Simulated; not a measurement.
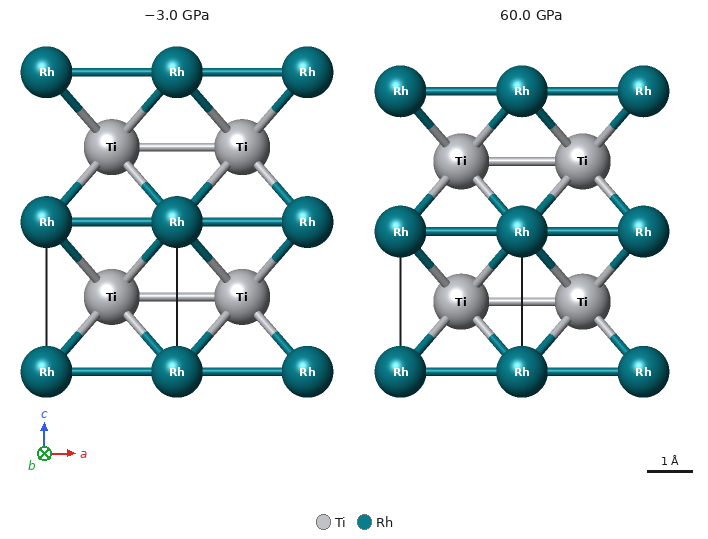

Crystalline TiRh (set up in P4/mmm), relaxed (cell and atoms) at several target pressures. The picture shows the first and the last member. A ball-and-stick model of the cell of the calculation, repeated 2 × 1 × 2 with one cell outlined, seen along the b axis.

Computed with an electronic-structure code: DFT r2SCAN, scalar-relativistic, plane waves, PAW. Settings: plane-wave cutoff 500 eV; k-point mesh 14 × 14 × 12 at −3.0 to 30.0, 16 × 16 × 14 at 60.0 GPa; occupations gaussian; smearing width 0.1 eV; no spin polarisation; cell and atoms relaxed; force threshold 0.008 eV/Å.

| pressure (GPa) | volume (Å³/atom) | a (Å) | c (Å) |
| --- | --- | --- | --- |
| −3.0 | 14.944 | 2.964 | 3.402 |
| 0.0 | 14.715 | 2.949 | 3.384 |
| 3.0 | 14.511 | 2.935 | 3.368 |
| 8.0 | ? | ? | ? |
| 15.0 | 13.806 | 2.887 | 3.313 |
| 30.0 | 13.125 | 2.839 | 3.256 |
| 60.0 | 12.131 | 2.760 | 3.186 |

### Estimate the missing row from the others, and compare with the calculation.

Murnaghan's form V = V₀(1 + B′P/B₀)^(−1/B′), with V₀ = 14.715 Å³ from the row at zero pressure, fits the other rows with B₀ = 207 GPa and B′ = 3.97 (largest miss 0.008 Å³). At 8.0 GPa it gives 14.715 × (1 + 3.97 × 8.0/207)^(−1/3.97) = 14.195 Å³ per atom. The calculation gives 14.193 Å³/atom (a = 2.914 Å, c = 3.344 Å). The estimate is 0.002 Å³/atom too high. From the first member to the last: Ti–Ti 3.402 → 3.186 Å, Ti–Ti 2.964 → 2.760 Å, Rh–Rh 2.964 → 2.760 Å.

The whole series:

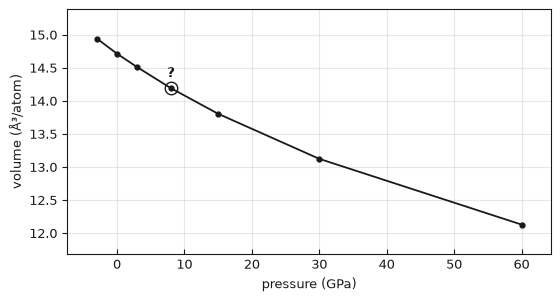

Whether another phase lies lower wasn't checked.

Cost: 7 of the runs behind this (inputs of 2 atoms) took 73 s to 2 min of wall time each (median 86 s), on one thread of Arm Neoverse V1 or Arm Neoverse V2. Among them: r2SCAN cell relaxation, 97 s. Launch command: `dft run input.yaml --threads 1 --pin off --max-ram 2560MiB --backend cpu --events-out ev --progress --plain --runs-dir out`. The hosts were shared, so the times are rough. The program was a development build.
